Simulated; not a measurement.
**Single-point calculation of AlGa₅As₆**

System: AlGa₅As₆ (Pmm2, 12 atoms in the cell).
Method: DFT, PBE, plane waves, PAW, spin-polarised.

The structure derives from an entry of the Crystallography Open Database.

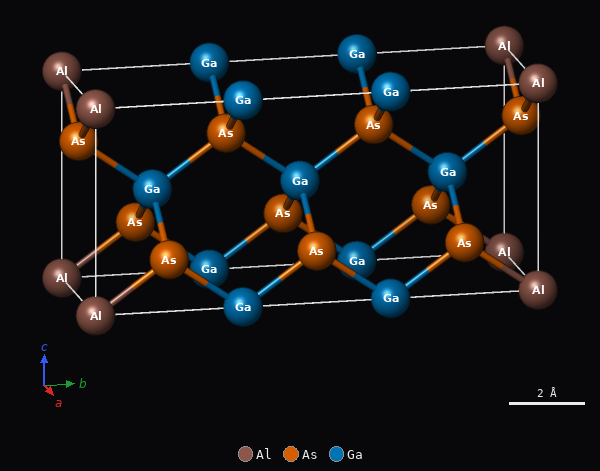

Fig. 1: The structure (ball-and-stick view of the cell of the calculation, set on other vectors, seen slightly off an axis). Near neighbours in the crystal (not all of them lie inside the picture): Al has 4 As at 2.48 Å; As has 1 Al at 2.48 Å and 3 Ga at 2.49 Å; Ga has 4 As at 2.49 Å; As has 2 Al at 2.48 Å and 2 Ga at 2.49 Å; As has 4 Ga at 2.49 Å.

### Input file
```yaml
crystal:
  lattice:
    - [-4.0625899962, 0.0, 0.0]
    - [0.0, 5.7399153458, 0.0]
    - [0.0, 0.0, -12.1813691119]
  atoms:
    - { symbol: Al, position: [0.0, 0.0007727632, 0.0] }
    - { symbol: As, position: [1.0, 0.7506962497, 0.8338932328] }
    - { symbol: Ga, position: [0.5, 0.5000633093, 0.8334848434] }
    - { symbol: As, position: [0.5, 0.2483285282, 1.0] }
    - { symbol: Ga, position: [0.0, -0.0002016386, 0.6667883402] }
    - { symbol: As, position: [1.0, 0.7501252463, 0.5] }
    - { symbol: Ga, position: [0.5, 0.5000248995, 0.5] }
    - { symbol: As, position: [0.5, 0.249816361, 0.6667953206] }
    - { symbol: Ga, position: [0.0, -0.0002016386, 0.3332116598] }
    - { symbol: As, position: [1.0, 0.7506962497, 0.1661067672] }
    - { symbol: Ga, position: [0.5, 0.5000633093, 0.1665151566] }
    - { symbol: As, position: [0.5, 0.249816361, 0.3332046794] }
basis:
  ecutwfc: 420
kpoints:
  mp_grid: { grid: [8, 6, 4] }
hamiltonian:
  xc: pbe
scf:
  occupations: { method: gaussian, width: 0.1 }
  lower_state_search: light
output:
  forces: true
  eigenvalues: true
  stress: true
accuracy: low
magnetization:
  spin_polarized: true
```

Run as:
```bash
dft run input.yaml --threads 2 --pin off --max-ram 5120MiB --backend cpu --events-out ev --progress --plain --runs-dir out
```

### Log
```
Engine: dft, aarch64-unknown-linux-gnu
Pseudopotentials: kind: paw
Pseudopotential: Al, paw, valence charge 3, recommended cutoff 420 eV (normal), Al.paw
Pseudopotential: As, paw, valence charge 15, recommended cutoff 420 eV (normal), As.paw
Pseudopotential: Ga, paw, valence charge 13, recommended cutoff 420 eV (normal), Ga.paw
Functional definition: PBE
  parameter kappa = 0.804
  parameter beta = 0.06672455060314922
  exchange = pbe_x(kappa = kappa, mu = beta*pi^2/3)
  correlation = pbe_c(beta = beta)
Crystal: 12 atoms, lattice volume = 284.056 Å³
Basis set: ecut = 420 eV, 5595 PW (Γ), exchange–correlation on 60×80×180 points (8 copies of the dense FFT grid, shifted against one another)
Bands: 95, of which v1, the nominal top of the filled ones, is band 79 counted from 1 (78 counted from 0)
Symmetry: 4 space group operations
Space group: Pmm2 (ITA 25), of the structure as read, at distance tolerance 6.6e-5 Å
k-points: 60 of 192 (time reversal used)
Non-local potential: Al, projectors of the file, l = 0: 2, l = 1: 2, l = 2: 1
Non-local potential: As, projectors of the file, l = 0: 2, l = 1: 2, l = 2: 3, l = 3: 1
Non-local potential: Ga, projectors of the file, l = 0: 2, l = 1: 2, l = 2: 3, l = 3: 1
PAW form: soft (Blöchl's): semilocal exchange-correlation on the pseudo side does not see the compensation charge
PAW one-centre angular grid: Al, 110 points (default); XC on 64 Gauss nodes
PAW one-centre angular grid: As, 590 points (default); XC on 64 Gauss nodes
PAW one-centre angular grid: Ga, 590 points (default); XC on 64 Gauss nodes
Initial density: superposition of atomic densities (chi_scale 0.1, normalization cell, long waves kept (reshape's long-wave potential 0.08 eV rms))
Initial wavefunctions: pseudopotential atomic-orbital guess
Functional: x = pbe(κ = 0.804, μ = 0.2195149727645171), c = pbe(β = 0.06672455060314922)
iter 1 solved again at ethr=1.66e-3 eV; its pass at ethr=3.10e-3 eV (dr2=2.63e0 eV) is discarded
SCF iter   1: F=—  HF=-48594.333206 eV  |F-HF|=—  |Δ(HF+E_count)|=         —  Δρ=1.87e-2 (↑1.87e-2 ↓1.87e-2)  dr2=2.62e0  dr2_m=0.00e0  M=0.000 μB ∫|m|=0.000 μB  β_m=0.30  ethr=1.66e-3  ⟨swp⟩=1.2  Hψ=26542  notcnv=0
preconditioner: auto → Resta (q_TF=auto, 2.474 Å⁻¹)  ε∞=3.4  [insulator: Δε(μ)=0.407 eV  Ē_g=14.057 eV  σ=0.100 eV  W_gap=1.00  n_scr=78 (ndim 8)  ℏωp=21.8 eV  f_vac=0.001  D(μ)=0.00/eV (n_scr^D=0)  ε∞_Penn≈3.4]
spin=Collinear: Resta preconditioning applied to the charge; magnetization (m = ρ↑ − ρ↓) channel mixes plain (no charge-response kernel on spin).
SCF iter   2: F=—  HF=-48594.128356 eV  |F-HF|=—  |Δ(HF+E_count)|=   2.05e-1  Δρ=1.36e-2 (↑1.36e-2 ↓1.36e-2)  dr2=1.49e0  dr2_m=0.00e0  M=0.000 μB ∫|m|=0.000 μB  β_m=0.65  ethr=1.66e-3  ⟨swp⟩=1.1  Hψ=5717  notcnv=0
SCF iter   3: F=—  HF=-48590.504134 eV  |F-HF|=—  |Δ(HF+E_count)|=    3.62e0  Δρ=7.24e-3 (↑6.18e-3 ↓7.24e-3)  dr2=1.33e-1  dr2_m=1.02e-1  M=2.850 μB ∫|m|=2.883 μB  ethr=9.41e-4  ⟨swp⟩=2.4  Hψ=6685  notcnv=0
Mixer restart at iter 3: flushing history
SCF iter   4: F=—  HF=-48593.742983 eV  |F-HF|=—  |Δ(HF+E_count)|=         —  Δρ=6.58e-3 (↑6.21e-3 ↓6.58e-3)  dr2=4.98e-2  dr2_m=1.00e-1  M=0.002 μB ∫|m|=0.098 μB  β_m=0.65  ethr=8.42e-5  ⟨swp⟩=2.3  Hψ=15508  notcnv=0
Mixer restart at iter 4: flushing history
SCF iter   5: F=—  HF=-48593.894763 eV  |F-HF|=—  |Δ(HF+E_count)|=         —  Δρ=1.25e-3 (↑1.25e-3 ↓1.25e-3)  dr2=1.80e-2  dr2_m=0.00e0  M=0.000 μB ∫|m|=0.000 μB  β_m=0.65  ethr=3.15e-5  ⟨swp⟩=4.0  Hψ=14552  notcnv=0  defer=563
SCF iter   6: F=—  HF=-48593.894808 eV  |F-HF|=—  |Δ(HF+E_count)|=   4.54e-5  Δρ=5.87e-4 (↑5.87e-4 ↓5.87e-4)  dr2=6.11e-3  dr2_m=0.00e0  M=0.000 μB ∫|m|=0.000 μB  β_m=0.56  ethr=1.14e-5  ⟨swp⟩=2.0  Hψ=9540  notcnv=0  defer=422
SCF iter   7: F=—  HF=-48593.892995 eV  |F-HF|=—  |Δ(HF+E_count)|=   1.81e-3  Δρ=3.41e-4 (↑3.41e-4 ↓3.41e-4)  dr2=1.99e-3  dr2_m=0.00e0  M=0.000 μB ∫|m|=0.000 μB  β_m=0.78  ethr=3.86e-6  ⟨swp⟩=2.0  Hψ=8072  notcnv=0  defer=422
SCF iter   8: F=—  HF=-48593.895424 eV  |F-HF|=—  |Δ(HF+E_count)|=   2.43e-3  Δρ=4.78e-5 (↑4.78e-5 ↓4.78e-5)  dr2=4.82e-5  dr2_m=0.00e0  M=0.000 μB ∫|m|=0.000 μB  β_m=0.82  ethr=1.26e-6  ⟨swp⟩=2.0  Hψ=6573  notcnv=0  defer=422
SCF iter   9: F=—  HF=-48593.895569 eV  |F-HF|=—  |Δ(HF+E_count)|=   1.44e-4  Δρ=1.97e-5 (↑1.97e-5 ↓1.97e-5)  dr2=5.35e-6  dr2_m=0.00e0  M=0.000 μB ∫|m|=0.000 μB  β_m=0.77  ethr=3.05e-8  ⟨swp⟩=2.0  Hψ=8073  notcnv=0  defer=422
SCF iter  10: F=—  HF=-48593.895574 eV  |F-HF|=—  |Δ(HF+E_count)|=   4.95e-6  Δρ=4.93e-6 (↑4.93e-6 ↓4.93e-6)  dr2=2.76e-7  dr2_m=0.00e0  M=0.000 μB ∫|m|=0.000 μB  β_m=0.67  ethr=3.39e-9  ⟨swp⟩=2.0  Hψ=8073  notcnv=0  defer=422
SCF iter  11: F=-48593.895574 eV  HF=-48593.895574 eV  |F-HF|=1.02e-7  |Δ(HF+E_count)|=   6.36e-8  Δρ=2.06e-6 (↑2.06e-6 ↓2.06e-6)  dr2=5.18e-8  dr2_m=0.00e0  M=0.000 μB ∫|m|=0.000 μB  ethr=6.33e-11  ⟨swp⟩=9.5  Hψ=28606  notcnv=0
SCF 1 converged in 11 iterations: F = -48593.895574 eV  dr2 = 5.18e-8
  greatest PAW one-centre occupation: 0.999 electrons in one spin orbital (limit 2), on the As atom at site 11 (counted from 0), in its partial waves of l = 2
```

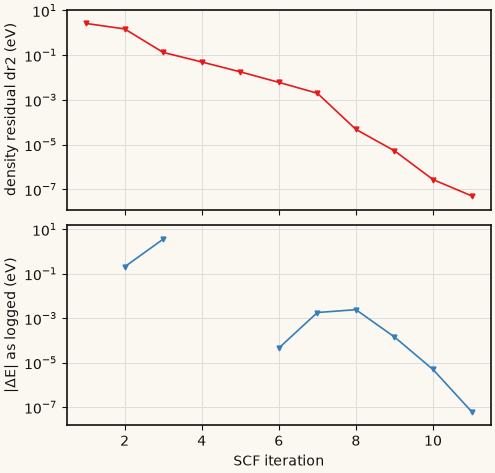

Fig. 2: Convergence of the self-consistent field: density residual dr2 and size of the energy change against the SCF iteration. The residual falls at every step.

```
SCF converged after 11 iterations
Magnetization: 0.0000 μB (79.0000 up, 79.0000 down)
Absolute magnetization: 0.0000 μB (∫|ρ↑−ρ↓|)
Spin contamination: 0.0000 ħ² per cell (⟨S²⟩ above its minimum at these occupations)
Per-site moments (μB) at R_I (Å): [(0.0, 1.0225720924550061), (0.0, 1.0233495826692374), (0.0, 1.0259722851771513), (0.0, 1.0225720924550061), (0.0, 1.0255939470365985), (0.0, 1.0255939470365985), (0.0, 1.0260374292675798), (0.0, 1.0259249146877296), (0.0, 1.0255939470365985), (0.0, 1.023349582669238), (0.0, 1.0259722851771516), (0.0, 1.0259249146877296)]
Free energy (F): -48593.895574 eV
Harris-Foulkes:  -48593.895574 eV  (|F-HF|=1.02e-7)
Internal energy: -48593.895557 eV  (E = F + TS)
E sigma→0 (E₀):  -48593.895566 eV
Entropy (-TS):   -0.000017 eV (-0.001 meV/atom)
Fermi energy:    7.507433 eV
--- Per-component energies (eV) ---
  E_band       = -1919.399443
  E_kinetic    = 1216.653878
  E_local      = -22826.742424  (includes V_loc(G=0)·N_el)
  E_nonlocal   = -1888.614656
  E_hartree    = 11521.220242
  E_xc         = -857.703386
  E_vxc        = -790.854171  (∫ρ·V_xc dr)
  E_paw        = -21425.445958  (= ΣΔE_a)
  E_vpaw       = -672.286880  (= ΣTr[D̂ρ^β])
  E_aug_tail   = -0.000543  (compensation charges beyond the density's cutoff)
  E_ewald      = -14333.262709
  E_smearing   = -0.000017  (= −TS)
  E_closure    = 0.000000  (closes the sum)
  Σ components = -48593.895574   (vs F -48593.895574, Δ=0.00e0)
--- Forces (eV/Å), atoms counted from 1 ---
  atom   1  Al     0.00000000    -0.00172277     0.00000000
  atom   2  As     0.00000000    -0.00761567     0.00240245
  atom   3  Ga     0.00000000     0.00226112     0.00637403
  atom   4  As     0.00000000     0.00309279     0.00000000
  atom   5  Ga     0.00000000    -0.00103945     0.00042148
  atom   6  As     0.00000000    -0.00093536     0.00000000
  atom   7  Ga     0.00000000    -0.00415570     0.00000000
  atom   8  As    -0.00000000     0.00825513     0.00285821
  atom   9  Ga     0.00000000    -0.00103945    -0.00042148
  atom  10  As     0.00000000    -0.00761567    -0.00240245
  atom  11  Ga     0.00000000     0.00226112    -0.00637403
  atom  12  As    -0.00000000     0.00825513    -0.00285821
  max |Σ_I F_I| component: 1.20e-6 eV/Å
--- Stress (GPa, compression-positive) ---
       -0.008055       0.000000       0.000000
        0.000000       0.008435       0.000000
        0.000000       0.000000       0.011534
  P = ⅓ Tr σ = 0.0040 GPa (0.040 kbar)
--- Band table (eV; the first three rows and the last of 120) ---
  k-point 0 ↑: bands = ["-27.7327", "-27.7327", "-27.7324", "-27.7321", "-27.7320", "-27.7318", "-27.7315", "-27.7312", "-27.7310", "-27.7250", "-27.7243", "-27.7242", "-27.7241", "-27.7238", "-27.7236", "-27.6690", "-27.6688", "-27.6683", "-27.6683", "-27.6465", "-27.6463", "-27.6463", "-27.6459", "-27.6458", "-27.6458", "-27.6012", "-27.5996", "-27.5794", "-27.5759", "-27.5694", "-7.4431", "-7.4289", "-7.4127", "-7.3947", "-7.3770", "-7.3533", "-7.3532", "-7.3500", "-7.3481", "-7.3399", "-7.3374", "-7.3312", "-7.3255", "-7.3176", "-7.3129", "-7.3101", "-7.3025", "-7.2990", "-7.2954", "-7.2940", "-7.2862", "-7.2839", "-7.2836", "-7.2815", "-7.2751", "-4.9950", "-4.2911", "-4.2011", "-2.9384", "-2.9319", "-2.7633", "0.8306", "1.0974", "1.4287", "3.2432", "3.5177", "3.6277", "3.6373", "4.8370", "4.8451", "5.3721", "5.4025", "5.4968", "5.5137", "6.7628", "6.8493", "7.2760", "7.2842", "7.2903", "7.6984", "8.8291", "9.0375", "9.5500", "9.5890", "9.7360", "10.0333", "11.0887", "11.0907", "11.0933", "11.7119", "11.7497", "11.8757", "11.8803", "12.8272", "12.9097"]
  k-point 1 ↑: bands = ["-27.7327", "-27.7327", "-27.7324", "-27.7321", "-27.7320", "-27.7318", "-27.7315", "-27.7312", "-27.7310", "-27.7250", "-27.7243", "-27.7242", "-27.7241", "-27.7238", "-27.7236", "-27.6690", "-27.6688", "-27.6683", "-27.6683", "-27.6465", "-27.6463", "-27.6463", "-27.6459", "-27.6458", "-27.6458", "-27.6012", "-27.5996", "-27.5794", "-27.5759", "-27.5694", "-7.4425", "-7.4302", "-7.4105", "-7.3987", "-7.3722", "-7.3557", "-7.3531", "-7.3503", "-7.3474", "-7.3407", "-7.3372", "-7.3306", "-7.3256", "-7.3181", "-7.3129", "-7.3091", "-7.3039", "-7.2991", "-7.2954", "-7.2932", "-7.2863", "-7.2838", "-7.2836", "-7.2815", "-7.2751", "-4.9473", "-4.5554", "-3.8851", "-3.1774", "-2.8095", "-2.7551", "0.8366", "1.0823", "1.5669", "2.6118", "3.7310", "3.8028", "4.3006", "4.5954", "4.7464", "4.8818", "5.2259", "5.8322", "6.0585", "6.4050", "6.5147", "7.0217", "7.1180", "7.2725", "8.4242", "8.9572", "9.3068", "9.3585", "9.5716", "9.8456", "10.1157", "11.0825", "11.1396", "11.2861", "11.3875", "11.5318", "11.8725", "12.2681", "12.3288", "12.6317"]
  k-point 2 ↑: bands = ["-27.7327", "-27.7327", "-27.7324", "-27.7321", "-27.7320", "-27.7318", "-27.7315", "-27.7312", "-27.7310", "-27.7250", "-27.7243", "-27.7242", "-27.7241", "-27.7238", "-27.7236", "-27.6690", "-27.6688", "-27.6683", "-27.6683", "-27.6465", "-27.6463", "-27.6463", "-27.6459", "-27.6458", "-27.6458", "-27.6012", "-27.5996", "-27.5794", "-27.5759", "-27.5694", "-7.4418", "-7.4316", "-7.4055", "-7.4048", "-7.3662", "-7.3600", "-7.3529", "-7.3506", "-7.3468", "-7.3415", "-7.3370", "-7.3301", "-7.3258", "-7.3186", "-7.3128", "-7.3067", "-7.3066", "-7.2991", "-7.2954", "-7.2925", "-7.2865", "-7.2838", "-7.2836", "-7.2815", "-7.2752", "-4.8426", "-4.7476", "-3.5444", "-3.4813", "-2.7792", "-2.7442", "0.8435", "1.0691", "1.8329", "2.1459", "4.0906", "4.1202", "4.1949", "4.1996", "5.0093", "5.0184", "5.1911", "5.4572", "6.1609", "6.1998", "6.6223", "6.7295", "7.1176", "7.2416", "8.9803", "8.9939", "9.1407", "9.2652", "9.9739", "10.0562", "10.5121", "10.5550", "11.1434", "11.1600", "11.2812", "11.2917", "11.9316", "11.9636", "12.7919", "12.8776"]
  k-point 59 ↓: bands = ["-27.7326", "-27.7324", "-27.7320", "-27.7318", "-27.7318", "-27.7316", "-27.7314", "-27.7314", "-27.7309", "-27.7246", "-27.7244", "-27.7240", "-27.7239", "-27.7239", "-27.7237", "-27.6687", "-27.6686", "-27.6681", "-27.6680", "-27.6462", "-27.6462", "-27.6461", "-27.6461", "-27.6460", "-27.6457", "-27.6011", "-27.5994", "-27.5796", "-27.5762", "-27.5684", "-7.4349", "-7.4281", "-7.4253", "-7.4173", "-7.4110", "-7.3820", "-7.3422", "-7.3406", "-7.3356", "-7.3346", "-7.3326", "-7.3276", "-7.3275", "-7.3204", "-7.3172", "-7.3067", "-7.3012", "-7.2970", "-7.2951", "-7.2912", "-7.2851", "-7.2829", "-7.2820", "-7.2818", "-7.2775", "-3.3312", "-3.2819", "-3.2720", "-3.2137", "-2.7245", "-2.7236", "0.9345", "0.9727", "1.0376", "1.0463", "1.0487", "1.7601", "3.9935", "4.0450", "4.2360", "4.2361", "4.9468", "4.9784", "4.9844", "5.0927", "5.8879", "5.9307", "5.9365", "5.9533", "9.4409", "9.5232", "9.5350", "9.9070", "11.4302", "11.4774", "11.5432", "11.6024", "11.7499", "11.9290", "11.9503", "11.9641", "12.6043", "12.6079", "12.6240", "12.7659"]
```

### Summary

```json
{"quantity": "outcome", "value": "converged"}
{"quantity": "space group (tolerance 0.01 Å)", "value": "Pmm2 (25)"}
{"quantity": "electrons treated", "value": "158"}
{"quantity": "free energy", "value": "−48593.8956 eV"}
{"quantity": "Fermi energy", "value": "7.507 eV"}
{"quantity": "gap on the k-point mesh", "value": "0.41 eV"}
{"quantity": "net moment of the cell", "value": "0.00 μB"}
{"quantity": "integrated absolute moment", "value": "0.00 μB"}
{"quantity": "pressure", "value": "0.00 GPa"}
{"quantity": "largest force (length of the vector)", "value": "0.009 eV/Å"}
{"quantity": "hardware", "value": "2 threads of Arm Neoverse N1, 54 GiB of memory available, shared host"}
{"quantity": "wall time", "value": "3.6 min (CPU time 7.1 min)"}
{"quantity": "peak memory", "value": "2 GiB"}
```

### Remarks

Settings chosen away from the usual ones: accuracy set to low; scf.lower_state_search set to light; magnetization set to {"spin_polarized": true}. These settings are looser than, or depart from, a standard set-up, so the numbers are not reference values for this system. Warnings of the run: spin is on but no starting moments are given. The input asks for low accuracy.
